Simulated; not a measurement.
ZrO₂ (Fm-3m, No. 225): the geometry relaxed (final pressure about 20 GPa) with the program, DFT, PAW plane waves, r2scan.

```
Zr O
1.0
     4.97574    0.00000    0.00000
     0.00000    4.97574    0.00000
     0.00000    0.00000    4.97574
Zr O
4 8
Direct
  0.00000 0.00000 0.00000
  0.00000 0.50000 0.50000
  0.50000 0.00000 0.50000
  0.50000 0.50000 0.00000
  0.25000 0.75000 0.75000
  0.25000 0.25000 0.75000
  0.25000 0.25000 0.25000
  0.25000 0.75000 0.25000
  0.75000 0.75000 0.25000
  0.75000 0.25000 0.25000
  0.75000 0.25000 0.75000
  0.75000 0.75000 0.75000
```

What will an integrated-DPC-like image along [210] show? Simulated as the projected potential of neutral atoms (B = 0.5 Å²) blurred by a 0.50 Å probe, the thin-sample limit of integrated differential phase contrast. The display is stretched by a gamma of 0.65; percentages refer to the linear signal.

Answer. The columns repeat on a rectangular net of 1.11 × 2.49 Å (plane group p2mm). The brightest columns hold 1 Zr per repeat; in falling brightness follow 2 O (about 45 %). Brightness is counted from the darkest point of the image. The shortest distance between visible columns is 1.11 Å in projection. Along the beam the structure repeats every 11.13 Å.

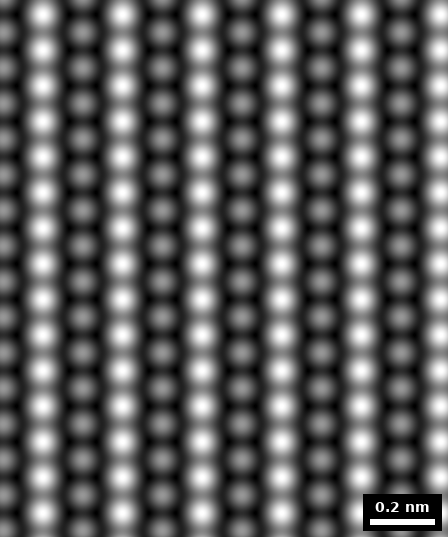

The simulated image.

Timing: the run behind this (3 atoms in its input) took 11 s of wall time on 2 threads of Intel Xeon Platinum 8559C (Emerald Rapids), with a peak memory of 0.49 GiB. The command was `dft run input.yaml --threads 2 --pin off --max-ram 3584MiB --backend cpu --events-out ev --progress --plain --runs-dir out`. The host was shared with other jobs. The program was a development build.
